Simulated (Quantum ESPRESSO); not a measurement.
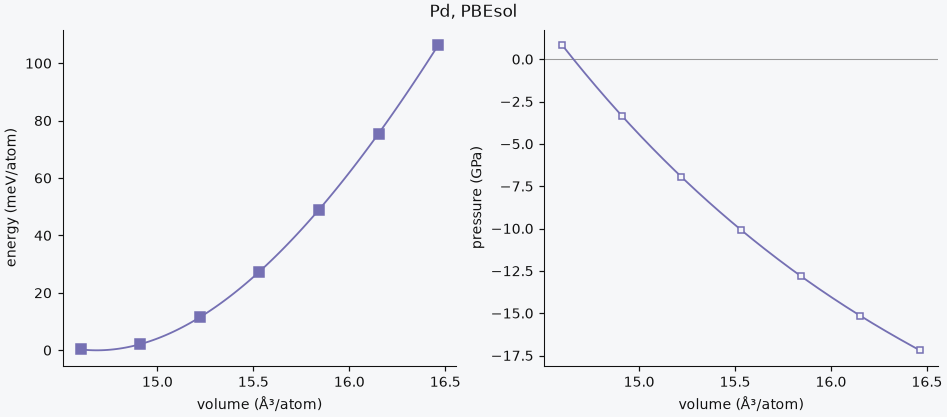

Plotted: energy and pressure against volume for Pd, space group P6_3/mmc (No. 194).

Cell as given: a = 2.784 Å, b = 2.784 Å, c = 4.629 Å, α = 90.00°, β = 90.00°, γ = 120.00°; 2 atoms.

Computed with Quantum ESPRESSO 7.5: plane-wave DFT, no spin polarisation; energies at scaled volumes of the given cell, shape and fractions fixed, counted from the fit's minimum, third-order Birch-Murnaghan fit. Level: PBEsol.

| setting | value |
| --- | --- |
| k mesh | 11×11×6 |
| occupations | Fermi–Dirac |
| smearing width | 0.05 eV |
| potentials | GBRV 1.5 PBEsol |
| wave cutoff | 612.3 eV |
| density cutoff | 4898 eV |

Give the values behind the plot as a table.

| volume (Å³/atom) | energy (meV/atom) | pressure (GPa) |
| --- | --- | --- |
| 14.60 | 0 | 0.83 |
| 14.91 | 2 | −3.34 |
| 15.22 | 11 | −6.95 |
| 15.53 | 27 | −10.08 |
| 15.84 | 49 | −12.80 |
| 16.15 | 76 | −15.15 |
| 16.46 | 106 | −17.19 |

Limits of the calculation: the atomic fractions, and in a volume scan the shape, are frozen while scaling, which makes layered, chain and framework solids too stiff.

Timing: the PBEsol equation of state behind this (2 atoms in its input) took 90 s (wall time) on 2 MPI ranks of Arm Neoverse V1. The command was `OMP_NUM_THREADS=1 mpirun -n 2 pw.x -nk 2 -in pw.in > pw.out`. The host was shared with other jobs, which can slow a run.
